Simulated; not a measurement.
# Calculations on NbAs

**1. Relaxation**

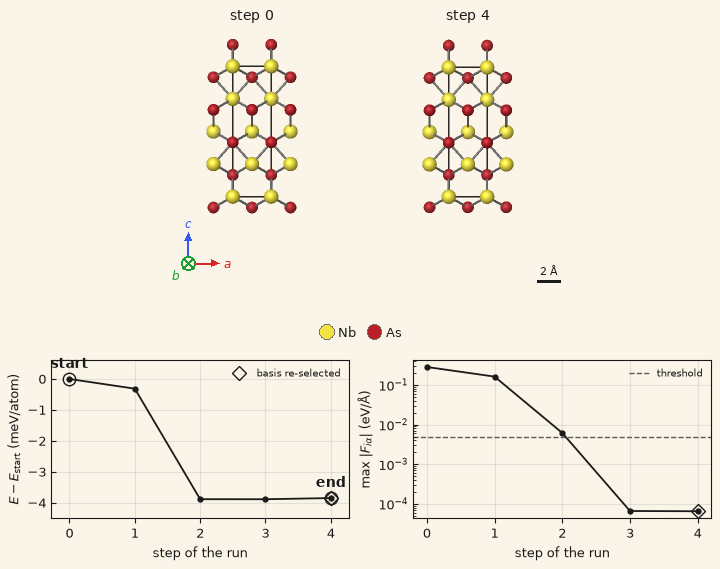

First and last geometry of a relaxation of a crystal of NbAs (set up in I4_1md), with the history of the run. Style: ball-and-stick. Shown: the conventional cell (2 times the calculation's cell), along the b axis. Lengths and directions refer to the drawn axes.

All numbers below come from DFT PBEsol, scalar-relativistic, plane waves, PAW. Settings: plane-wave cutoff 420 eV; k-point mesh 18 × 18 × 18; occupations gaussian; smearing width 0.1 eV; no spin polarisation; cell and atoms relaxed; force threshold 0.005 eV/Å; at most 80 steps.

Q: Read the history and describe the run.

A: It converged. The largest moves relative to the cell, 0.015 Å, are those of Nb and As atoms. By element the largest moves are As 0.015 Å, Nb 0.015 Å. The volume changes by −1.5 %, with a = b 3.452 → 3.439 Å (−0.4 %), c 11.680 → 11.593 Å (−0.7 %). Among the contacts that change: As–Nb 2.631 → 2.609 Å, As–Nb 2.596 → 2.603 Å. The space group stays I4_1md (No. 109). The energy falls by 3.8 meV per atom in 3 accepted moves (4 points after the start). Largest force component: 0.29 eV/Å at the start, under 0.0001 eV/Å at the end. Pressure: −2.37 GPa at the start and 0.00 GPa at the end. The SCF was repeated once at an unchanged geometry on a basis and grid sized afresh for the cell, which shifted the energy by less than 0.05 meV per atom at most.

**2. Relaxation**

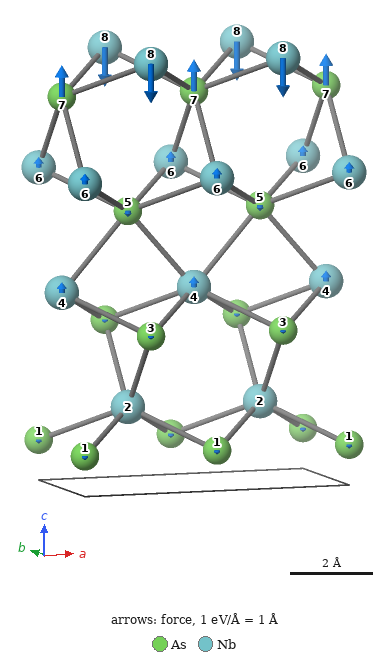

Starting geometry of a slab of composition NbAs (cut from the I4_1md phase) with the computed forces as blue arrows. A ball-and-stick model of the 2 × 1 repeat of the cell, outlined in the plane, without the vacuum, seen slightly off an axis.

Case: (0 0 1) slab, atoms relaxed. The slab is the (0 0 1) face of NbAs.

The calculation used DFT PBEsol, scalar-relativistic, plane waves, PAW. Set-up: plane-wave cutoff 420 eV; k-point mesh 10 × 10 × 1; occupations gaussian; smearing width 0.1 eV; no spin polarisation; dipole correction; atoms relaxed in a fixed cell; force threshold 0.02 eV/Å; at most 60 steps.

Is this structure relaxed? If not, where do the atoms go?

Answer. It isn't relaxed: the largest force vector, on Nb8, is 0.98 eV/Å. The atoms end up moving mostly along the starting forces (cosine between the two patterns 0.92). The energy falls by 73.7 meV per cell of the calculation in 3 accepted moves (4 points after the start). Largest force component: 0.98 eV/Å at the start, 0.004 eV/Å at the end. 1 step only repeated the SCF at the same geometry. The largest move relative to the layer's centre is that of Nb8, 0.10 Å along the normal (−c). Largest moves by element: Nb 0.10 Å, As 0.04 Å. The lattice vectors keep their values. Near-neighbour distances that change, for instance: Nb6–Nb8 3.370 → 3.258 Å, As7–Nb8 2.609 → 2.560 Å, As3–Nb4 2.609 → 2.616 Å, Nb4–As5 2.603 → 2.596 Å. Bond angles that change, for instance: Nb8–As7–Nb8 137.5° → 143.7°, As7–Nb8–As7 137.5° → 143.7°, Nb6–As7–Nb8 80.6° → 78.0°. Cost: 6.8 min on 1 thread of Intel(R) Xeon(R) Processor @ 2.70GHz (shared host), peak memory 0.84 GiB.

**3. A change**

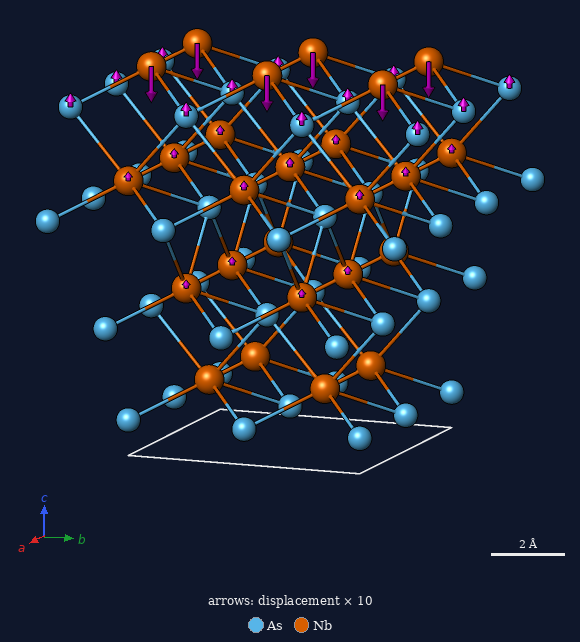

A (0 0 1) slab of NbAs as cut from the relaxed bulk. The purple arrows show how the atoms are displaced, magnified 10 times. Style: ball-and-stick. Shown: the 2 × 2 repeat of the cell, outlined in the plane, without the vacuum, slightly off an axis.

Computed with DFT PBEsol, scalar-relativistic, plane waves, PAW. (plane-wave cutoff 420 eV; occupations gaussian; smearing width 0.1 eV; no spin polarisation) The k-mesh is chosen for each cell (10×10×6, 10×10×1).

### Describe the change and its computed effect.

The atoms of the slab are relaxed at the bulk's in-plane cell. The surface energy (mean of the two faces) falls from 2.28 to 2.23 J/m². The top spacing, between the Nb and As planes, goes from 0.94 to 0.80 Å (−15.5 %), the bottom one (As to Nb) from 0.94 to 0.96 Å (+1.6 %). The lattice vectors keep their values. A Nb atom moves most relative to the layer's centre: 0.10 Å along the normal (−c). By element the largest moves are Nb 0.10 Å, As 0.04 Å. Among the bonded contacts that change: As–Nb 2.607 → 2.560 to 2.616 Å.
